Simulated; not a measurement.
A series of calculations on Ir

**1. Scan**

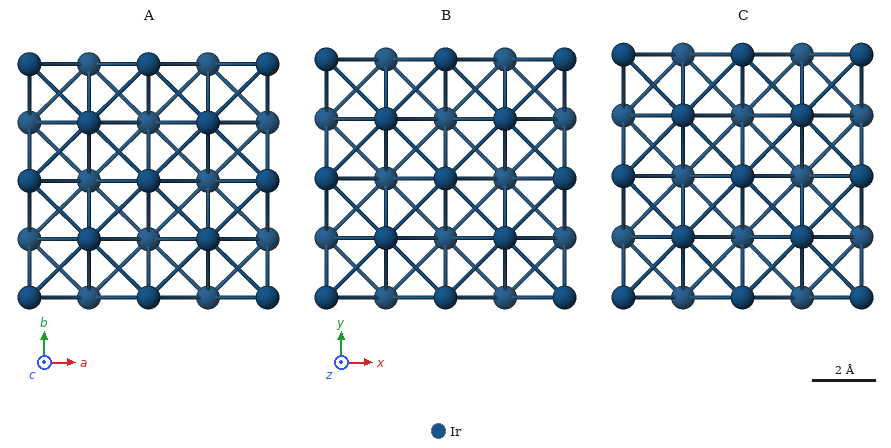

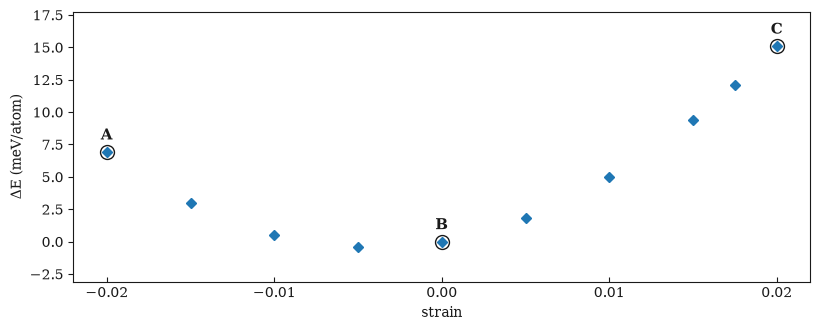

Energy scan for a crystal of Ir (Fm-3m), in which the cell is strained along y alone, with the atoms kept at their fractional coordinates. x, y and z are the Cartesian axes of the input. The lettered frames are marked on the plot. The picture is a ball-and-stick view of the conventional cell (4 times the calculation's cell), repeated 2 × 2 × 2 with one cell outlined, seen along the c axis. Lengths and directions refer to the drawn axes.

Level of theory: DFT PBEsol, scalar-relativistic, plane waves, PAW. (plane-wave cutoff 420 eV; k-point mesh 22 × 22 × 22; occupations gaussian; smearing width 0.15 eV; no spin polarisation). Energies (free energies at the smearing named) are counted from the cell as listed in its source, which wasn't relaxed.

### What does the scan show?

Of the computed points the lowest is at the strain −0.005, −0.4 meV/atom. The end points stand at 6.9 meV/atom (−0.02) and 15.1 meV/atom (0.02). The unrelaxed reference is under a pressure of −2.6 GPa, which tilts the curve. The distortion takes the space group from Fm-3m to I4/mmm. At the strain −0.02 the cell of the drawing goes b 3.839 → 3.763 Å.

The computed points:

```
 strain  ΔE (meV/atom)
−0.0200            6.9
−0.0150            3.0
−0.0100            0.5
−0.0050           −0.4
 0.0000            0.0
 0.0050            1.8
 0.0100            5.0
 0.0150            9.4
 0.0175           12.1
 0.0200           15.1
```

**2. Scan**

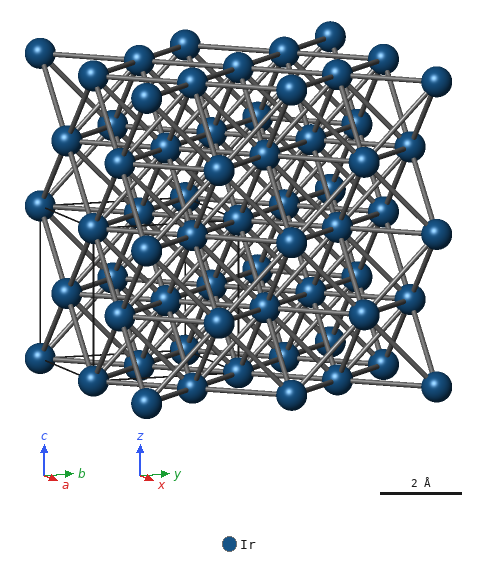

Crystalline Ir (Fm-3m): the cell is strained equally along x and y and separately along z, with the atoms kept at their fractional coordinates. x, y and z are the Cartesian axes of the input. The picture shows the reference cell. The picture is a ball-and-stick view of the conventional cell (4 times the calculation's cell), repeated 2 × 2 × 2 with one cell outlined, seen slightly off an axis. Lengths and directions refer to the drawn axes.

Theory: DFT PBEsol, scalar-relativistic, plane waves, PAW. (plane-wave cutoff 420 eV; k-point mesh 22 × 22 × 22; occupations gaussian; smearing width 0.15 eV; no spin polarisation). Energies (free energies at the smearing named) are counted from the cell as listed in its source, which wasn't relaxed.

```
CELL_PARAMETERS angstrom
0.00000 1.91970 1.91970
1.91970 0.00000 1.91970
1.91970 1.91970 0.00000
ATOMIC_POSITIONS crystal
Ir 0.00000 0.00000 0.00000
```

Question: What energies does the calculation give on a grid with rows −0.030, −0.015, 0.000, 0.015, 0.030 and columns −0.030, −0.015, 0.000, 0.015, 0.030 (strain along x and y; strain along z)?

Answer: Rows: strain along x and y; columns: strain along z; values in meV/atom.

|  | −0.030 | −0.015 | 0.000 | 0.015 | 0.030 |
| --- | --- | --- | --- | --- | --- |
| −0.030 | 131.3 | 89.4 | 63.3 | 51.6 | 52.8 |
| −0.015 | 54.1 | 25.4 | 11.4 | 10.8 | 22.3 |
| 0.000 | 19.6 | 3.0 | 0.0 | 9.4 | 30.0 |
| 0.015 | 22.1 | 16.4 | 23.3 | 41.8 | 70.6 |
| 0.030 | 56.5 | 60.6 | 76.5 | 103.1 | 139.3 |

In pairs of (strain along x and y; strain along z): the lowest computed point lies at (0.000, 0.000) (0.0 meV/atom), the highest at (0.030, 0.030) (139.3 meV/atom). The valley is tilted: raising the in-plane strain is made harder by raising the strain along z. Over the ranges scanned the energy rises more along the first axis, the in-plane strain. The pressure runs from −28.9 GPa at (0.030, 0.030) to 40.4 GPa at (−0.030, −0.030).

**3. Energy map**

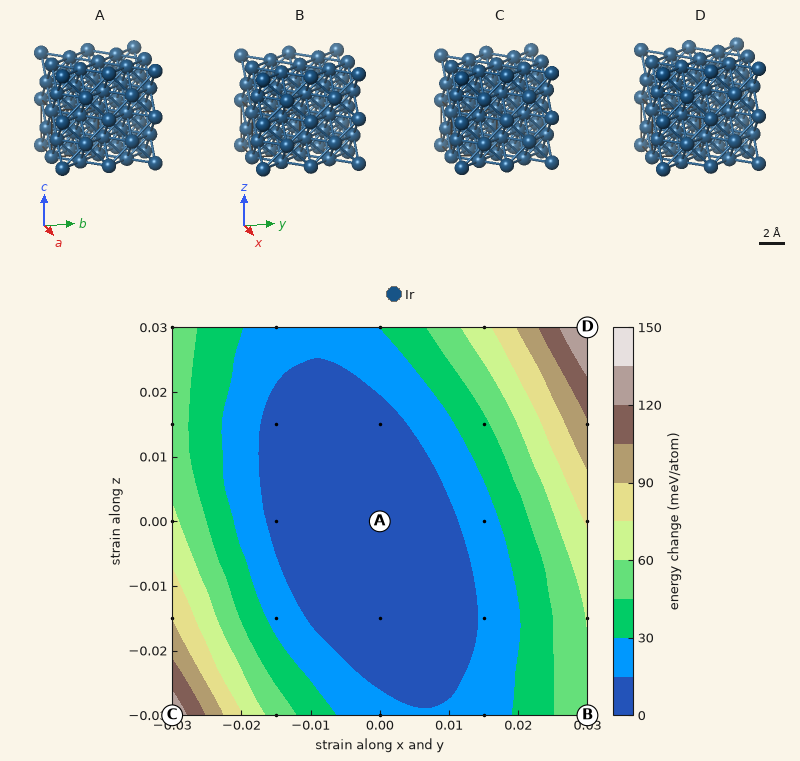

Crystalline Ir (Fm-3m): the cell is strained equally along x and y and separately along z, with the atoms kept at their fractional coordinates. x, y and z are the Cartesian axes of the input. The map is interpolated between the computed points (dots). The lettered frames are marked on it. Style: ball-and-stick. Shown: the conventional cell (4 times the calculation's cell), repeated 2 × 2 × 2 with one cell outlined, slightly off an axis. Lengths and directions refer to the drawn axes.

These are results of an electronic-structure code, DFT PBEsol, scalar-relativistic, plane waves, PAW, not measurements. Set-up: plane-wave cutoff 420 eV; k-point mesh 22 × 22 × 22; occupations gaussian; smearing width 0.15 eV; no spin polarisation. Energies (free energies at the smearing named) are counted from the cell as listed in its source, which wasn't relaxed.

Question: Where is the lowest point of the map, and what else does it tell?

Answer: In pairs of (strain along x and y; strain along z): the lowest computed point lies at (0.000, 0.000) (0.0 meV/atom), the highest at (0.030, 0.030) (139.3 meV/atom). The valley is tilted: raising the in-plane strain is made harder by raising the strain along z. Over the ranges scanned the energy rises more along the first axis, the in-plane strain. The pressure runs from −28.9 GPa at (0.030, 0.030) to 40.4 GPa at (−0.030, −0.030). The frames lie at A (0.000, 0.000): 0.0 meV/atom, B (0.030, −0.030): 56.5 meV/atom, C (−0.030, −0.030): 131.3 meV/atom, D (0.030, 0.030): 139.3 meV/atom.

The computed points:

Rows: strain along x and y; columns: strain along z; values in meV/atom.

```csv
,−0.030,−0.015,0.000,0.015,0.030
−0.030,131.3,89.4,63.3,51.6,52.8
−0.015,54.1,25.4,11.4,10.8,22.3
0.000,19.6,3.0,0.0,9.4,30.0
0.015,22.1,16.4,23.3,41.8,70.6
0.030,56.5,60.6,76.5,103.1,139.3
```

Run times: 33 of the runs behind this (PBEsol single point) needed 3 to 13 s of wall time each (median 8.2 s), on one thread of Arm Neoverse V2 or Intel Xeon Platinum 8259CL (Skylake/Cascade Lake). Launch command: `dft run input.yaml --threads 1 --pin off --max-ram 2560MiB --backend cpu --events-out ev --progress --plain --runs-dir out`. The hosts were shared, and the program was a development build.
